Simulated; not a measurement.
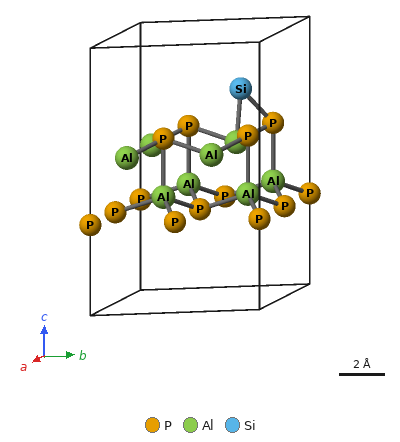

Figure 1. The input geometry (ball-and-stick view of the cell of the calculation, with the vacuum cut short, seen slightly off an axis). An atom can appear more than once, as a periodic image.

## Run report: Al₈SiP₈, geometry relaxation

System: Al₈SiP₈ (slab, 17 atoms in the cell).
Method: DFT PBE, scalar-relativistic, plane waves, PAW, PAW set soft_1.

The structure derives from an entry of the Crystallography Open Database. The run did not end well. The input holds or restrains some coordinates. Forces given for the steps count only the free coordinates.

## Input file
```yaml
crystal:
  lattice:
    - [7.7873963297, 0.0, 0.0]
    - [-3.8936981648, 6.7440830509, 0.0]
    - [0.0, 0.0, 18.9407109542]
  atoms:
    - { symbol: P, position: [0.0, 0.0, 0.2111853145] }
    - { symbol: P, position: [0.0, 0.5, 0.2111853145] }
    - { symbol: P, position: [0.5, 0.0, 0.2111853145] }
    - { symbol: P, position: [0.5, 0.5, 0.2111853145] }
    - { symbol: Al, position: [0.1666666667, 0.3333333333, 0.2531477209] }
    - { symbol: Al, position: [0.1666666667, 0.8333333333, 0.2531477209] }
    - { symbol: Al, position: [0.6666666667, 0.3333333333, 0.2531477209] }
    - { symbol: Al, position: [0.6666666667, 0.8333333333, 0.2531477209] }
    - { symbol: P, position: [0.1666666667, 0.3333333333, 0.3928422208] }
    - { symbol: P, position: [0.1666666667, 0.8333333333, 0.3928422208] }
    - { symbol: P, position: [0.6666666667, 0.3333333333, 0.3928422208] }
    - { symbol: P, position: [0.6666666667, 0.8333333333, 0.3928422208] }
    - { symbol: Al, position: [0.3333333333, 0.1666666667, 0.3592872138] }
    - { symbol: Al, position: [0.3333333333, 0.6666666667, 0.3592872138] }
    - { symbol: Al, position: [0.8333333333, 0.1666666667, 0.3592872138] }
    - { symbol: Al, position: [0.8333333333, 0.6666666667, 0.3592872138] }
    - { symbol: Si, position: [0.25, 0.6666666667, 0.4823966005], spin: 2.0 }
basis:
  ecutwfc: 420
kpoints:
  mp_grid: { grid: [6, 6, 1] }
hamiltonian:
  xc: pbe
  pseudopotentials: { kind: paw, paw: { folder: soft_1 } }
scf:
  occupations: { method: gaussian, width: 0.05 }
output:
  forces: true
  eigenvalues: true
  populations: true
magnetization:
  spin_polarized: true
relax:
  adjacent_minimum: "off"
  f_tol: 0.025
  max_steps: 16
  constraints:
    - { sites: [0, 1, 2, 3, 4, 5, 6, 7, 8, 9, 10, 11, 12, 13, 14, 15] }
    - { sites: [16], fix: xy }
efield:
  axis: 3
  dipole_correction: true
  ramp_width: 0.04
```

Run on 1 thread of Intel Xeon (Sapphire Rapids), 32 GiB of memory available, shared host.

Launch command:
```bash
dft run input.yaml --threads 1 --pin off --max-ram 3072MiB --backend cpu --events-out ev --progress --plain --runs-dir out
```

## The program's output
```
Engine: dft, x86_64-unknown-linux-gnu
Pseudopotentials: kind: paw
Pseudopotential: P, paw, valence charge 5, recommended cutoff 420 eV (normal), [file]
Pseudopotential: Al, paw, valence charge 3, recommended cutoff 420 eV (normal), [file]
Pseudopotential: Si, paw, valence charge 4, recommended cutoff 420 eV (normal), [file]
Functional definition: PBE
  parameter kappa = 0.804
  parameter beta = 0.06672455060314922
  exchange = pbe_x(kappa = kappa, mu = beta*pi^2/3)
  correlation = pbe_c(beta = beta)
Crystal: 17 atoms, lattice volume = 994.744 Å³
Basis set: ecut = 420 eV, 19305 PW (Γ), exchange–correlation on 108×108×256 points (8 copies of the dense FFT grid, shifted against one another)
Bands: 52, of which v1, the nominal top of the filled ones, is band 34 counted from 1 (33 counted from 0)
Symmetry: 1 space group operations
k-points: 20 of 36 (time reversal used)
Non-local potential: P, projectors of the file, l = 0: 2, l = 1: 2, l = 2: 1
Non-local potential: Al, projectors of the file, l = 0: 2, l = 1: 2, l = 2: 1
Non-local potential: Si, projectors of the file, l = 0: 2, l = 1: 2, l = 2: 1
PAW form: soft (Blöchl's): semilocal exchange-correlation on the pseudo side does not see the compensation charge
PAW one-centre angular grid: P, 110 points (default); XC on 64 Gauss nodes
PAW one-centre angular grid: Al, 110 points (default); XC on 64 Gauss nodes
PAW one-centre angular grid: Si, 110 points (default); XC on 64 Gauss nodes
Initial density: superposition of atomic densities (neutral atoms: chi_scale 0, normalization atom)
Starting moments: Σ|m| = 2 μB on 1 of 17 sites
Initial wavefunctions: pseudopotential atomic-orbital guess
Functional: x = pbe(κ = 0.804, μ = 0.2195149727645171), c = pbe(β = 0.06672455060314922)
SCF iter   1: F=—  HF=-10984.852800 eV  |F-HF|=—  |Δ(HF+E_count)|=         —  Δρ=1.40e-2 (↑1.40e-2 ↓1.27e-2)  dr2=1.55e1  dr2_m=1.69e-1  M=1.255 μB ∫|m|=1.317 μB  β_m=0.30  ethr=3.10e-3  p=-0.000 e·Å  D=-1.39e-8 V/Å  ΔV_dip=0.00 eV  dr2_dipole=2.43e0  V_vac-E_F(+/−)=6.01/6.01 eV  ⟨swp⟩=9.2  Hψ=12674  notcnv=0  defer=142
efield: sawtooth ramp at fractional position 0.8268 (placed from the atoms, in the widest stretch of the axis that holds none; the zero of the levels goes with the place), width 0.0400; the density the first Hamiltonian is built on has a dipole p = -0.000 e·Å; the dipole correction subtracts the counter field D = -1.39e-8 V/Å, which shifts the + side's vacuum level by +0.00 eV against the − side's; the planar-averaged density in the ramp window peaks in size at 1.5e-8 e/Å³
preconditioner: auto → LDOS  [metal: Δε(μ)=0.015 eV  Ē_g=8.083 eV  σ=0.050 eV  W_gap=0.17  n_scr=82 (ndim 8)  ℏωp=9.7 eV  f_vac=0.549  D(μ)=3.67/eV (n_scr^D=4)]
spin=Collinear: LDOS preconditioning applied to the charge; magnetization (m = ρ↑ − ρ↓) channel mixes plain (no charge-response kernel on spin).
SCF iter   2: F=—  HF=-10982.639661 eV  |F-HF|=—  |Δ(HF+E_count)|=    2.21e0  Δρ=8.98e-3 (↑8.98e-3 ↓8.28e-3)  dr2=5.09e0  dr2_m=8.25e-2  M=1.296 μB ∫|m|=1.352 μB  β_m=0.30  ethr=3.10e-3  p=0.192 e·Å  D=3.50e-2 V/Å  ΔV_dip=-0.66 eV  dr2_dipole=5.77e-1  V_vac-E_F(+/−)=5.18/5.84 eV  ⟨swp⟩=3.0  Hψ=3803  notcnv=0  defer=455  κ⁻¹=1.0e0(r=1)
SCF iter   3: F=—  HF=-10981.620746 eV  |F-HF|=—  |Δ(HF+E_count)|=    1.02e0  Δρ=3.85e-3 (↑3.52e-3 ↓3.85e-3)  dr2=5.60e-1  dr2_m=3.53e-2  M=1.405 μB ∫|m|=1.457 μB  β_m=0.30  ethr=3.10e-3  p=0.368 e·Å  D=6.69e-2 V/Å  ΔV_dip=-1.27 eV  dr2_dipole=1.22e-2  V_vac-E_F(+/−)=4.31/5.57 eV  ⟨swp⟩=3.4  Hψ=3484  notcnv=0  defer=455  κ⁻¹=8.7e-3(r=2)
SCF iter   4: F=—  HF=-10981.575630 eV  |F-HF|=—  |Δ(HF+E_count)|=   4.51e-2  Δρ=2.26e-3 (↑2.07e-3 ↓2.26e-3)  dr2=1.51e-1  dr2_m=2.28e-2  M=1.349 μB ∫|m|=1.397 μB  β_m=0.30  ethr=8.24e-4  p=0.323 e·Å  D=5.87e-2 V/Å  ΔV_dip=-1.11 eV  dr2_dipole=6.46e-3  V_vac-E_F(+/−)=4.34/5.45 eV  ⟨swp⟩=2.7  Hψ=2877  notcnv=0  defer=464  κ⁻¹=4.1e-3(r=3)
SCF iter   5: F=—  HF=-10981.583294 eV  |F-HF|=—  |Δ(HF+E_count)|=   7.66e-3  Δρ=1.60e-3 (↑1.21e-3 ↓1.60e-3)  dr2=4.54e-2  dr2_m=1.41e-2  M=1.306 μB ∫|m|=1.354 μB  β_m=0.30  ethr=2.21e-4  p=0.352 e·Å  D=6.40e-2 V/Å  ΔV_dip=-1.21 eV  dr2_dipole=2.91e-3  V_vac-E_F(+/−)=4.22/5.43 eV  ⟨swp⟩=3.1  Hψ=3279  notcnv=0  defer=464  κ⁻¹=1.6e-3(r=4)
SCF iter   6: F=—  HF=-10981.596540 eV  |F-HF|=—  |Δ(HF+E_count)|=   1.32e-2  Δρ=1.12e-3 (↑1.02e-3 ↓1.12e-3)  dr2=5.63e-3  dr2_m=9.83e-3  M=1.231 μB ∫|m|=1.280 μB  β_m=0.30  ethr=6.68e-5  p=0.346 e·Å  D=6.29e-2 V/Å  ΔV_dip=-1.19 eV  dr2_dipole=2.07e-4  V_vac-E_F(+/−)=4.26/5.45 eV  ⟨swp⟩=2.3  Hψ=2889  notcnv=0  defer=464  κ⁻¹=1.6e-4(r=5)
SCF iter   7: F=—  HF=-10981.607996 eV  |F-HF|=—  |Δ(HF+E_count)|=   1.15e-2  Δρ=9.03e-4 (↑8.56e-4 ↓9.03e-4)  dr2=1.72e-3  dr2_m=6.82e-3  M=1.171 μB ∫|m|=1.221 μB  β_m=0.30  ethr=8.27e-6  p=0.344 e·Å  D=6.25e-2 V/Å  ΔV_dip=-1.18 eV  dr2_dipole=1.41e-4  V_vac-E_F(+/−)=4.26/5.45 eV  ⟨swp⟩=2.1  Hψ=3117  notcnv=0  defer=464  κ⁻¹=4.4e-5(r=6)
SCF iter   8: F=—  HF=-10981.615989 eV  |F-HF|=—  |Δ(HF+E_count)|=   7.99e-3  Δρ=7.35e-4 (↑7.35e-4 ↓7.29e-4)  dr2=3.74e-4  dr2_m=4.85e-3  M=1.117 μB ∫|m|=1.169 μB  β_m=1.20  ethr=2.53e-6  p=0.340 e·Å  D=6.18e-2 V/Å  ΔV_dip=-1.17 eV  dr2_dipole=1.45e-6  V_vac-E_F(+/−)=4.27/5.44 eV  ⟨swp⟩=2.0  Hψ=2947  notcnv=0  defer=464
Mixer restart at iter 8: flushing history
spin-set hold released at iteration 8 (site moments contracting): the magnetisation degrees of freedom join the quasi-Newton model from the next iteration; the mixer history was flushed
SCF iter   9: F=—  HF=-10981.633844 eV  |F-HF|=—  |Δ(HF+E_count)|=   1.79e-2  Δρ=3.49e-4 (↑3.49e-4 ↓3.12e-4)  dr2=1.12e-3  dr2_m=8.56e-4  M=0.962 μB ∫|m|=1.020 μB  β_m=0.40  ethr=5.50e-7  p=0.339 e·Å  D=6.17e-2 V/Å  ΔV_dip=-1.17 eV  dr2_dipole=3.79e-7  V_vac-E_F(+/−)=4.28/5.45 eV  ⟨swp⟩=3.9  Hψ=4640  notcnv=0  defer=464
density mixer auto → msr1: a metal under ldos (density of states about μ 0.53 of a free-electron gas's, 82 screened modes)
SCF iter  10: F=—  HF=-10981.634905 eV  |F-HF|=—  |Δ(HF+E_count)|=   1.06e-3  Δρ=2.70e-4 (↑2.70e-4 ↓2.57e-4)  dr2=5.37e-4  dr2_m=5.71e-4  M=0.941 μB ∫|m|=0.997 μB  β_m=0.70  ethr=5.50e-7  p=0.339 e·Å  D=6.17e-2 V/Å  ΔV_dip=-1.17 eV  dr2_dipole=1.60e-5  V_vac-E_F(+/−)=4.29/5.46 eV  ⟨swp⟩=2.0  Hψ=3345  notcnv=0  defer=464
SCF iter  11: F=—  HF=-10981.637732 eV  |F-HF|=—  |Δ(HF+E_count)|=   2.83e-3  Δρ=8.04e-5 (↑6.26e-5 ↓8.04e-5)  dr2=1.91e-4  dr2_m=3.90e-5  M=0.885 μB ∫|m|=0.937 μB  β_m=0.85  ethr=5.50e-7  p=0.337 e·Å  D=6.13e-2 V/Å  ΔV_dip=-1.16 eV  dr2_dipole=2.61e-5  V_vac-E_F(+/−)=4.30/5.47 eV  ⟨swp⟩=3.2  Hψ=4074  notcnv=0  defer=464
SCF iter  12: F=—  HF=-10981.637914 eV  |F-HF|=—  |Δ(HF+E_count)|=   1.82e-4  Δρ=4.42e-5 (↑4.05e-5 ↓4.42e-5)  dr2=7.16e-5  dr2_m=1.27e-5  M=0.883 μB ∫|m|=0.933 μB  β_m=0.84  ethr=2.81e-7  p=0.337 e·Å  D=6.13e-2 V/Å  ΔV_dip=-1.16 eV  dr2_dipole=2.02e-5  V_vac-E_F(+/−)=4.31/5.47 eV  ⟨swp⟩=2.1  Hψ=3339  notcnv=0  defer=463
SCF iter  13: F=—  HF=-10981.637995 eV  |F-HF|=—  |Δ(HF+E_count)|=   8.11e-5  Δρ=1.95e-5 (↑1.95e-5 ↓1.91e-5)  dr2=9.39e-6  dr2_m=2.73e-6  M=0.880 μB ∫|m|=0.929 μB  β_m=0.83  ethr=2.30e-8  p=0.335 e·Å  D=6.10e-2 V/Å  ΔV_dip=-1.15 eV  dr2_dipole=4.12e-7  V_vac-E_F(+/−)=4.31/5.47 eV  ⟨swp⟩=19.5  Hψ=18720  notcnv=0
SCF iter  14: F=—  HF=-10981.638010 eV  |F-HF|=—  |Δ(HF+E_count)|=   1.42e-5  Δρ=1.03e-5 (↑9.50e-6 ↓1.03e-5)  dr2=8.59e-7  dr2_m=8.27e-7  M=0.878 μB ∫|m|=0.927 μB  β_m=0.90  ethr=1.38e-8  p=0.335 e·Å  D=6.10e-2 V/Å  ΔV_dip=-1.16 eV  dr2_dipole=7.27e-9  V_vac-E_F(+/−)=4.31/5.47 eV  ⟨swp⟩=8.0  Hψ=9374  notcnv=0
SCF iter  15: F=—  HF=-10981.638015 eV  |F-HF|=—  |Δ(HF+E_count)|=   5.23e-6  Δρ=5.86e-6 (↑5.66e-6 ↓5.86e-6)  dr2=4.63e-7  dr2_m=2.71e-7  M=0.878 μB ∫|m|=0.927 μB  β_m=0.95  ethr=1.26e-9  p=0.335 e·Å  D=6.10e-2 V/Å  ΔV_dip=-1.16 eV  dr2_dipole=7.39e-9  V_vac-E_F(+/−)=4.31/5.47 eV  ⟨swp⟩=7.3  Hψ=8612  notcnv=0
SCF iter  16: F=—  HF=-10981.638016 eV  |F-HF|=—  |Δ(HF+E_count)|=   1.61e-6  Δρ=2.88e-6 (↑2.67e-6 ↓2.88e-6)  dr2=1.63e-7  dr2_m=6.16e-8  M=0.878 μB ∫|m|=0.927 μB  β_m=0.98  ethr=6.81e-10  p=0.335 e·Å  D=6.10e-2 V/Å  ΔV_dip=-1.16 eV  dr2_dipole=3.52e-8  V_vac-E_F(+/−)=4.31/5.47 eV  ⟨swp⟩=5.7  Hψ=7733  notcnv=0
SCF iter  17: F=-10981.638017 eV  HF=-10981.638017 eV  |F-HF|=1.46e-8  |Δ(HF+E_count)|=   4.77e-7  Δρ=1.17e-6 (↑1.09e-6 ↓1.17e-6)  dr2=3.43e-8  dr2_m=8.47e-9  M=0.878 μB ∫|m|=0.927 μB  ethr=2.40e-10  p=0.335 e·Å  D=6.10e-2 V/Å  ΔV_dip=-1.16 eV  dr2_dipole=2.27e-11  V_vac-E_F(+/−)=4.31/5.47 eV  ⟨swp⟩=5.4  Hψ=6792  notcnv=0
SCF 1 converged in 17 iterations: F = -10981.638017 eV  dr2 = 3.43e-8
  greatest PAW one-centre occupation: 0.801 electrons in one spin orbital (limit 2), on the P atom at site 0 (counted from 0), in its partial waves of l = 0
relax step   1: F+E_penalty+E_count = -10981.63801685 eV  Δ(F+E_penalty+E_count) = +0.000e0 eV  max|allowed force component| = 4.845e-1 eV/Å  Δτ_max = 0.0000 Å  (17 SCF iters, dr2 threshold 1.56e-5 eV, accepted)
Initial density: handed on by an earlier stage of this run
Starting moments: Σ|m| = 2 μB on 1 of 17 sites; this step starts from the density that it was given
Initial wavefunctions: those handed on with the density
iter 1 solved again at ethr=1.37e-5 eV; its pass at ethr=3.10e-3 eV (dr2=9.33e-3 eV) is discarded
SCF iter   1: F=—  HF=-10981.650242 eV  |F-HF|=—  |Δ(HF+E_count)|=         —  Δρ=3.17e-4 (↑2.81e-4 ↓3.17e-4)  dr2=9.80e-3  dr2_m=3.24e-4  M=0.896 μB ∫|m|=0.944 μB  β_m=1.20  ethr=1.37e-5  p=0.335 e·Å  D=6.10e-2 V/Å  ΔV_dip=-1.16 eV  dr2_dipole=1.85e-3  V_vac-E_F(+/−)=4.30/5.45 eV  ⟨swp⟩=2.0  Hψ=5788  notcnv=0  defer=462
efield: sawtooth ramp at fractional position 0.8268 (handed on by an earlier solve), width 0.0400; the density the first Hamiltonian is built on has a dipole p = 0.335 e·Å; the dipole correction subtracts the counter field D = 6.10e-2 V/Å, which shifts the + side's vacuum level by -1.16 eV against the − side's; the planar-averaged density in the ramp window peaks in size at 1.6e-7 e/Å³
preconditioner: auto → LDOS  [metal: Δε(μ)=0.023 eV  Ē_g=7.674 eV  σ=0.050 eV  W_gap=0.25  n_scr=82 (ndim 8)  ℏωp=9.7 eV  f_vac=0.568  D(μ)=5.45/eV (n_scr^D=24)]
spin=Collinear: LDOS preconditioning applied to the charge; magnetization (m = ρ↑ − ρ↓) channel mixes plain (no charge-response kernel on spin).
SCF iter   2: F=—  HF=-10981.650867 eV  |F-HF|=—  |Δ(HF+E_count)|=   6.25e-4  Δρ=1.81e-4 (↑1.63e-4 ↓1.81e-4)  dr2=5.40e-3  dr2_m=1.01e-5  M=0.901 μB ∫|m|=0.950 μB  β_m=0.42  ethr=1.37e-5  p=0.338 e·Å  D=6.14e-2 V/Å  ΔV_dip=-1.16 eV  dr2_dipole=1.01e-3  V_vac-E_F(+/−)=4.29/5.45 eV  ⟨swp⟩=2.0  Hψ=2374  notcnv=0  defer=462
density mixer auto → msr1: a metal under ldos (density of states about μ 0.53 of a free-electron gas's, 82 screened modes)
SCF iter   3: F=—  HF=-10981.649444 eV  |F-HF|=—  |Δ(HF+E_count)|=   1.42e-3  Δρ=1.75e-4 (↑1.75e-4 ↓1.61e-4)  dr2=8.80e-4  dr2_m=2.12e-4  M=0.903 μB ∫|m|=0.956 μB  β_m=0.71  ethr=7.93e-6  p=0.341 e·Å  D=6.21e-2 V/Å  ΔV_dip=-1.18 eV  dr2_dipole=1.41e-4  V_vac-E_F(+/−)=4.28/5.46 eV  ⟨swp⟩=2.0  Hψ=2634  notcnv=0  defer=462
SCF iter   4: F=—  HF=-10981.650182 eV  |F-HF|=—  |Δ(HF+E_count)|=   7.38e-4  Δρ=3.24e-5 (↑3.24e-5 ↓2.26e-5)  dr2=2.47e-5  dr2_m=4.85e-6  M=0.894 μB ∫|m|=0.946 μB  β_m=0.69  ethr=1.29e-6  p=0.343 e·Å  D=6.24e-2 V/Å  ΔV_dip=-1.18 eV  dr2_dipole=8.10e-7  V_vac-E_F(+/−)=4.28/5.46 eV  ⟨swp⟩=2.0  Hψ=2990  notcnv=0  defer=462
iter 5 did not close the SCF: its close was put off for a magnetic moment that had not settled (scf_convergence_deferred on its scf_iter line)
SCF iter   5: F=-10981.650199 eV  HF=-10981.650196 eV  |F-HF|=3.10e-6  |Δ(HF+E_count)|=   1.41e-5  Δρ=1.45e-5 (↑1.31e-5 ↓1.45e-5)  dr2=2.75e-6  dr2_m=1.44e-6  M=0.892 μB ∫|m|=0.943 μB  β_m=0.74  ethr=2.16e-8  p=0.343 e·Å  D=6.25e-2 V/Å  ΔV_dip=-1.18 eV  dr2_dipole=9.42e-8  V_vac-E_F(+/−)=4.28/5.46 eV  ⟨swp⟩=15.9  Hψ=13893  notcnv=0
iter 6 did not close the SCF: its close was put off for a magnetic moment that had not settled (scf_convergence_deferred on its scf_iter line)
SCF iter   6: F=-10981.650202 eV  HF=-10981.650202 eV  |F-HF|=4.02e-7  |Δ(HF+E_count)|=   5.66e-6  Δρ=7.60e-6 (↑6.07e-6 ↓7.60e-6)  dr2=1.14e-6  dr2_m=3.47e-7  M=0.890 μB ∫|m|=0.942 μB  β_m=0.75  ethr=4.04e-9  p=0.343 e·Å  D=6.24e-2 V/Å  ΔV_dip=-1.18 eV  dr2_dipole=2.05e-8  V_vac-E_F(+/−)=4.28/5.46 eV  ⟨swp⟩=5.5  Hψ=8135  notcnv=0
iter 7 did not close the SCF: its close was put off for a magnetic moment that had not settled (scf_convergence_deferred on its scf_iter line)
SCF iter   7: F=-10981.650203 eV  HF=-10981.650203 eV  |F-HF|=1.12e-8  |Δ(HF+E_count)|=   1.52e-6  Δρ=3.53e-6 (↑2.32e-6 ↓3.53e-6)  dr2=3.18e-7  dr2_m=6.33e-8  M=0.889 μB ∫|m|=0.940 μB  β_m=0.76  ethr=1.68e-9  p=0.343 e·Å  D=6.24e-2 V/Å  ΔV_dip=-1.18 eV  dr2_dipole=6.24e-8  V_vac-E_F(+/−)=4.28/5.46 eV  ⟨swp⟩=3.5  Hψ=7336  notcnv=0
```

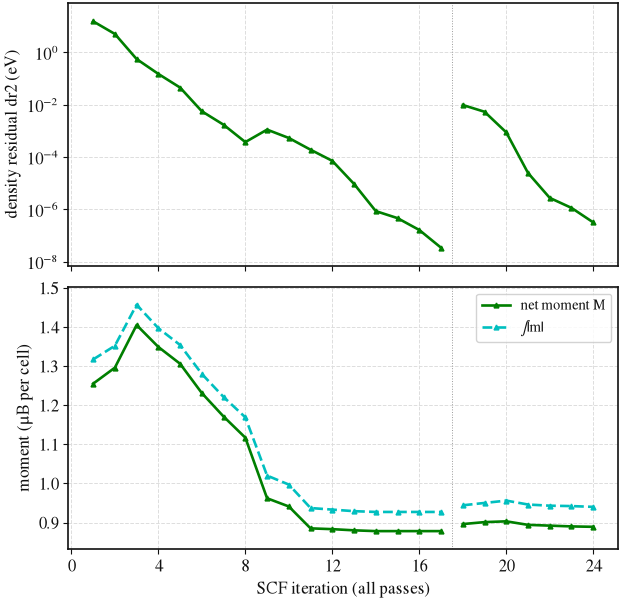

Figure 2. Convergence of the self-consistent field: density residual dr2 and magnetic moment against the SCF iteration. Dotted lines part the SCF passes that the log prints in full. The net moment goes from 1.3 to 0.9 μB per cell.

## Outcome

| quantity | value |
| --- | --- |
| outcome | stopped at the time limit |
| wall time | 6.5 min |
| peak memory | 2 GiB |

## What went wrong

The run was cut off by its time limit, so the output is incomplete.
